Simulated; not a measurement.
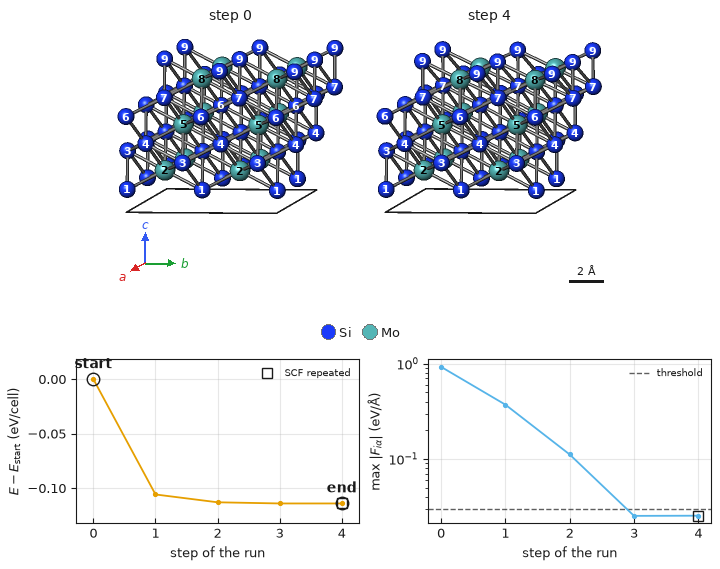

First and last geometry of a constrained relaxation of a slab of composition Si2Mo (cut from the I4/mmm phase), with the history of the run. Style: ball-and-stick. Shown: the 2 × 2 repeat of the cell, outlined in the plane, without the vacuum, slightly off an axis.

Case: clean slab, lower half held. The slab is the (1 0 1) face of Si2Mo. 4 atoms are held fixed.

These are results of DFT PBEsol, scalar-relativistic, plane waves, PAW, not measurements.

The input:
```yaml
crystal:
  lattice:
    - [3.1900701769, 0.0, 0.0]
    - [-1.5950350885, 4.2234640975, 0.0]
    - [0.0, 0.0, 24.8870703682]
  atoms:
    - { symbol: Si, position: [0.4298983544, 0.8597967088, 0.3415428122] }
    - { symbol: Mo, position: [0.1426273684, 0.2852547369, 0.3813107818] }
    - { symbol: Si, position: [0.8553563825, 0.710712765, 0.4210787514] }
    - { symbol: Si, position: [0.5725257228, 0.1450514456, 0.4602320304] }
    - { symbol: Mo, position: [0.2852547369, 0.5705094737, 0.5] }
    - { symbol: Si, position: [0.9979837509, 0.9959675018, 0.5397679696] }
    - { symbol: Si, position: [0.7151530912, 0.4303061825, 0.5789212486] }
    - { symbol: Mo, position: [0.4278821053, 0.8557642106, 0.6186892182] }
    - { symbol: Si, position: [0.1406111194, 0.2812222387, 0.6584571878] }
basis:
  ecutwfc: 420
kpoints:
  mp_grid: { grid: [10, 7, 1] }
hamiltonian:
  xc: pbesol
scf:
  occupations: { method: gaussian, width: 0.1 }
output:
  forces: true
  eigenvalues: true
relax:
  adjacent_minimum: "off"
  f_tol: 0.03
  max_steps: 70
  constraints: [{ sites: [0, 1, 2, 3] }]
efield:
  axis: 3
  dipole_correction: true
  ramp_width: 0.04
```

Command:
```bash
dft run input.yaml --threads 2 --pin off --max-ram 5120MiB --backend cpu --events-out ev --progress --plain --runs-dir out
```

### Read the history and describe the run.

It converged. The atom that moves furthest is Si9 (0.17 Å at 27° to the normal (−c side)). By element the largest moves are Si 0.17 Å, Mo 0.08 Å. The lattice vectors keep their values. Near-neighbour distances that change, for instance: Si7–Si9 2.619 → 2.501 Å, Mo8–Si9 2.599 → 2.544 Å, Mo5–Si7 2.599 → 2.623 Å, Si6–Si7 2.580 → 2.600 Å. Among the angles between lasting bonds that change: Si7–Si9–Mo8 104.6° → 109.7°, Si7–Si9–Si7 75.0° → 79.2°, Mo8–Si9–Mo8 119.8° → 122.1°. The energy falls by 0.114 eV per cell of the calculation in 3 accepted moves (4 points after the start). Largest force component left free by the constraints: 0.93 eV/Å at the start, 0.025 eV/Å at the end. 1 step only repeated the SCF at the same geometry.
